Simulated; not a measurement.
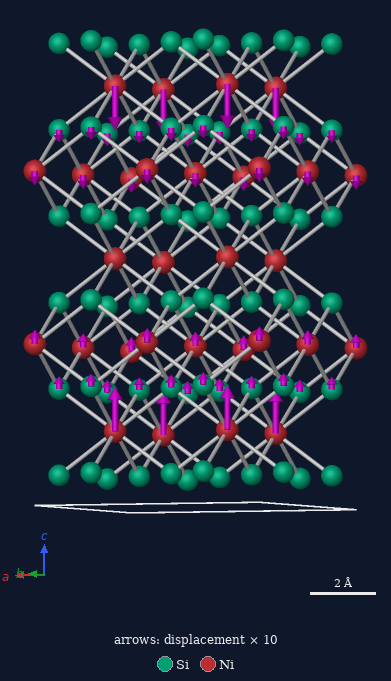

A (1 0 0) slab of Si2Ni as cut from the relaxed bulk. The purple arrows show how the atoms are displaced, magnified 10 times. A ball-and-stick model of the 2 × 2 repeat of the cell, outlined in the plane, without the vacuum, seen from a free direction.

The calculation used an electronic-structure code, DFT PBEsol, scalar-relativistic, plane waves, PAW. Set-up: plane-wave cutoff 420 eV; occupations gaussian; smearing width 0.1 eV; no spin polarisation. The k-mesh is chosen for each cell (9×9×13, 9×9×1).

> Describe the change and its computed effect.

The atoms of the slab are relaxed at the bulk's in-plane cell. The slab isn't stoichiometric; relaxing it gains 0.092 J/m². The top spacing, between the Si2 and Ni planes, goes from 1.35 to 1.49 Å (+10.8 %), the bottom one (Si2 to Ni) from 1.35 to 1.49 Å (+10.8 %). The cell doesn't change. The largest moves relative to the structure's centre, 0.14 Å, are those of Ni atoms. By element the largest moves are Ni 0.14 Å, Si 0.04 Å. Among the bonded contacts that change: Ni–Si 2.335 → 2.278 to 2.422 Å.

Limits of the set-up: an element that often carries a moment was run without spin polarisation.

Wall time of the runs, where recorded: PBEsol single point (2 runs, 3 to 17 atoms), 2 to 12 s each; PBEsol relaxation (17 atoms), 73 s. They ran on 2 threads of AMD EPYC 9R45 (Zen 5). This isn't a like-for-like benchmark. The hosts were shared, and the program was a development build.
